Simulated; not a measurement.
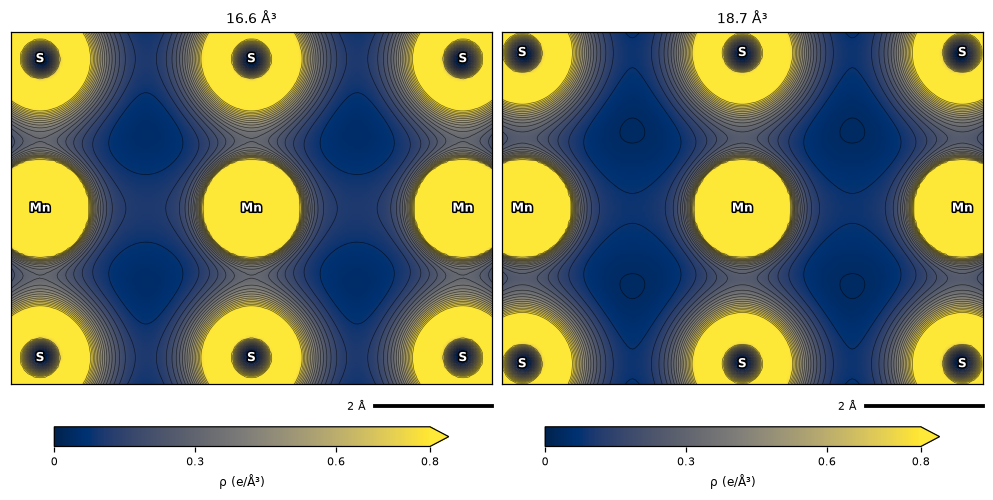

MnS. The valence pseudo-density of cells scaled evenly to different volumes (given per atom above each panel), on the (011̄) plane of each (indices in the axes of the cell below), at one length scale and on one colour scale.

Spin-polarised.

Level of theory: Kohn-Sham DFT of a periodic cell, PBE, built-in PAW.

The largest cell:

```cif
data_structure
_symmetry_space_group_name_H-M 'P 1'
_symmetry_Int_Tables_number 1
_cell_length_a 3.7556
_cell_length_b 3.7556
_cell_length_c 3.7556
_cell_angle_alpha 60.000
_cell_angle_beta 60.000
_cell_angle_gamma 60.000
_cell_volume 37.45
loop_
_atom_site_label
_atom_site_type_symbol
_atom_site_fract_x
_atom_site_fract_y
_atom_site_fract_z
_atom_site_occupancy
Mn1 Mn 0.00000 0.00000 0.00000 1
S1 S 0.50000 0.50000 0.50000 1
```

| volume (Å³/atom) | Mn–S contact in the plane (Å) | ρ at its midpoint (e/Å³) | pressure (GPa) | largest moment (μB) | 
| --- | --- | --- | --- | --- |
| 16.61 | 2.551 | 0.343 | 0.3 | 4.06 | 
| 17.31 | 2.587 | ? | ? | ? | 
| 18.73 | 2.656 | 0.287 | −5.6 | 4.32 | 

What values belong in the row with question marks?

Over the known rows ln ρ falls by 1.70 per Å of Mn–S distance (the line through the two), which gives 0.323 e/Å³ at 2.587 Å; the calculation gives 0.322 e/Å³. For the pressure, a straight line in volume between the neighbouring rows gives −1.6 GPa; the calculation gives −1.8. For the largest moment, a straight line in volume between the neighbouring rows gives 4.15 μB; the calculation gives 4.17.

Cost: 3 timed runs behind this (PBE single point; inputs of 2 atoms) took 3.6 to 4.3 s of wall time each, on one thread of Intel Xeon at 2.3 GHz. Launch command: `dft run input.yaml --threads 1 --pin off --max-ram 3584MiB --backend cpu --events-out ev --progress --plain --runs-dir out`. The hosts were shared with other jobs. The program was a development build.
